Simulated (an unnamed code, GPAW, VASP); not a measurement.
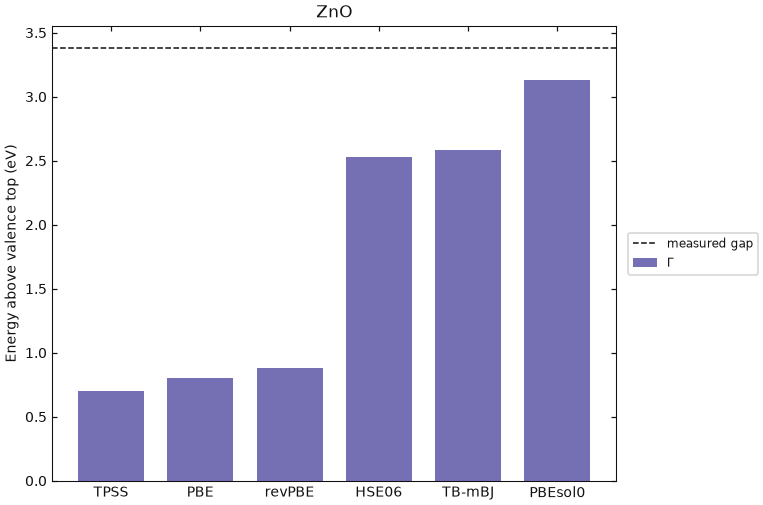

Lowest conduction level at Γ, counted from the valence-band top at Γ, by several methods on one cell of wurtzite ZnO, space group P6_3mc (No. 186), 4 atoms in the cell; a = 3.249 Å, c = 5.206 Å (hexagonal axes). All runs are without spin-orbit coupling and carry no moments. The cell is at 5 GPa in PBE. The dashed line is the measured gap, 3.38 eV (doi:10.1021/acsomega.3c06556).

How far does each method lie from the measured gap?

Answer. The misses are −2.68 eV for TPSS, −2.58 eV for PBE, −2.50 eV for revPBE, −0.85 eV for HSE06, −0.80 eV for TB-mBJ and −0.25 eV for PBEsol0. PBEsol0 is closest on these settings. The measured value also holds zero-point and thermal shifts, which these runs lack.

How do the methods rank at Γ?

Answer. From low to high: TPSS 0.70, PBE 0.80, revPBE 0.88, HSE06 2.53, TB-mBJ 2.58, PBEsol0 3.13 eV. Too close to rank are HSE06 against TB-mBJ (different programs, potentials, meshes and cutoffs).

| method | program | Γ (eV) |
| --- | --- | --- |
| TPSS | GPAW | 0.70 |
| PBE | unnamed code | 0.80 |
| revPBE | unnamed code | 0.88 |
| HSE06 | unnamed code | 2.53 |
| TB-mBJ | VASP | 2.58 |
| PBEsol0 | unnamed code | 3.13 |

Settings. TPSS: GPAW PAW data sets (gpaw-data 1.2.1), 6×6×3 k mesh, 800 eV cutoff, Fermi-Dirac smearing of 0.05 eV (GPAW). PBE: unnamed-code PAW, 16×16×9 k mesh, 420 eV cutoff, Fermi-Dirac smearing of 0.05 eV (unnamed code). revPBE: unnamed-code PAW, 9×9×5 k mesh, 420 eV cutoff, Fermi-Dirac smearing of 0.05 eV (unnamed code). HSE06: unnamed-code PAW, 5×5×3 k mesh, 420 eV cutoff, Fermi-Dirac smearing of 0.05 eV (unnamed code). TB-mBJ: VASP PAW PBE potentials, release 64 (Zn, O), 10×10×6 k mesh, 520 eV cutoff, Gaussian smearing of 0.02 eV (VASP). PBEsol0: unnamed-code PAW, 5×5×3 k mesh, 420 eV cutoff, Fermi-Dirac smearing of 0.05 eV (unnamed code).

These are six of the 40 methods that were run on this cell. Runs that lie over 0.07 eV from the median of the programs for their method weren't drawn. The runs come from different programs and meshes, which adds differences of its own. TPSS, revPBE, HSE06, TB-mBJ and PBEsol0: the PAW data sets were made with another functional. LDA, GGA and most meta-GGA functionals understate gaps. HSE06 and PBEsol0: the k mesh is coarse, so the values aren't converged, least of all with exact exchange. TPSS: the k mesh is coarse. TB-mBJ: this is a model potential built to give gaps, with no total energy.

Wall-clock times with 4 atoms in the input, where recorded: PBE single point in the unnamed code, 3.1 s on 2 threads; revPBE single point in the unnamed code, 5.8 s on 2 threads; HSE06 band structure in the unnamed code, 5.9 min on 2 threads; PBEsol0 band structure in the unnamed code, 6.5 min on 2 threads. They ran on various Intel Xeon processors. Each time covers all that its run computed. The hosts were shared with other jobs. The unnamed code was a development build.
